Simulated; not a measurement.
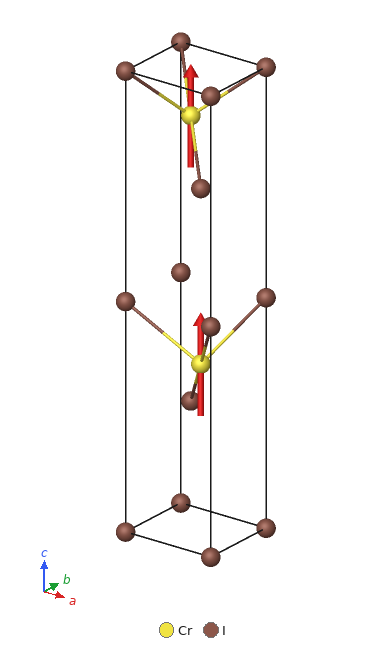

This ball-and-stick model is shown slightly off an axis. Thin lines show the simulation cell, with boundary atoms drawn in all their periodic places. Arrows are the site magnetic moments above 0.25 μB (those induced on non-metal atoms are left out); longer means larger, and red and blue are up and down (without spin-orbit coupling the axis itself is arbitrary).

This is the state reached for CrI2. Electronic-structure method: DFT PBEsol, scalar-relativistic, plane waves, PAW. Parameters: plane waves to 420 eV, an 8×8×2 k-point mesh, Gaussian smearing of 0.05 eV, collinear spins.

Read the magnetic state from the picture.

Ferromagnetic (within this cell). Site moments: 2 Cr +3.6 μB. The net spin moment of the whole cell is 8.0 μB, including what lies between the atoms and on sites without an arrow.

The initial geometry was a structure as deposited in the Crystallography Open Database. Cell shown after relaxation with DFT PBEsol, scalar-relativistic, plane waves, PAW.

Run time: the PBEsol cell relaxation behind this (6 atoms in its input) took 53 s of wall time on 4 threads of Intel Xeon Platinum 8259CL (Skylake/Cascade Lake), with a peak memory of 1.1 GiB. The host was shared, and the program was a development build.
